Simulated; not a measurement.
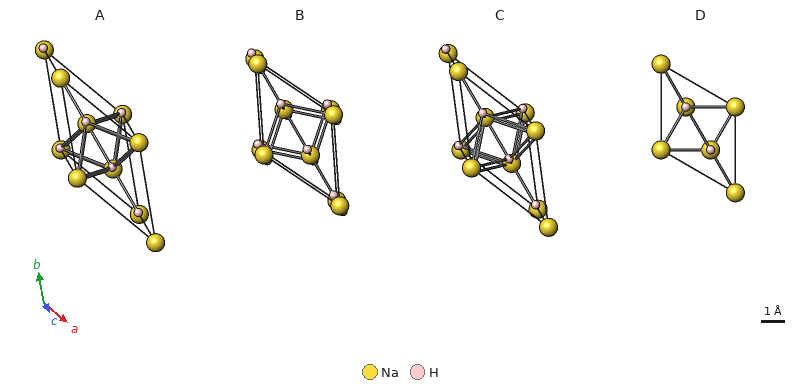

4 geometries from one relaxation of solid NaH2 (set up in R-3m), in shuffled order. A ball-and-stick model of the conventional cell (3 times the calculation's cell), seen along the c axis. Lengths and directions refer to the drawn axes.

Case: 1 of 2 Na taken out, relaxed.

These are results of DFT PBE, scalar-relativistic, plane waves, PAW, not measurements. Set-up: plane-wave cutoff 420 eV; k-point mesh 14 × 12 × 12; occupations gaussian; smearing width 0.1 eV; no spin polarisation; cell and atoms relaxed; force threshold 0.025 eV/Å; at most 70 steps.

> Put them in the order of the run, from the start to the converged end.

D, B, C, A. They are steps 0, 8, 11, 20, at +153 meV per atom, +88.1 meV per atom, +23.1 meV per atom relative to the last. The energy falls by 153 meV per atom in 17 accepted moves (20 points after the start). The largest force component goes from 0.0089 to 0.00088 eV/Å. The pressure goes from −0.01 to 0.03 GPa. The line search rejected the trial step at point 1 of the run, counted from 0. At 2 points the geometry stayed and the basis and grid were re-selected for the new cell (energy shift of 8.5 meV per atom at most each time). The largest moves relative to the cell, 0.58 Å, are those of H atoms. Na stays in place. The drawn cell changes as follows: a = b 3.826 → 4.560 Å (+19.2 %), c 8.217 → 6.855 Å (−16.6 %), α 90.0° → 108.9°, β 90.0° → 71.1°, γ 120.0° → 139.4°; the volume changes by −16.4 %. Some distances before and after: H–Na 3.580 → 2.554 Å, Na–Na 3.826 → 3.166 Å, Na–Na 3.519 → 2.976 Å, H–Na 2.661 → 2.298 Å. Within 0.06 Å the space group is R-3m at the start and Cmmm at the end; at a tighter tolerance it can be lower.

Cost: the PBE cell relaxation behind this (3 atoms in its input) took 96 s (wall time) on 2 threads of Intel Xeon at 2.8 GHz (Skylake/Cascade Lake), with a peak memory of 0.59 GiB. The command was `dft run input.yaml --threads 2 --pin off --max-ram 5120MiB --backend cpu --events-out ev --progress --plain --runs-dir out`. The host was shared, so the time is rough. The program was a development build.
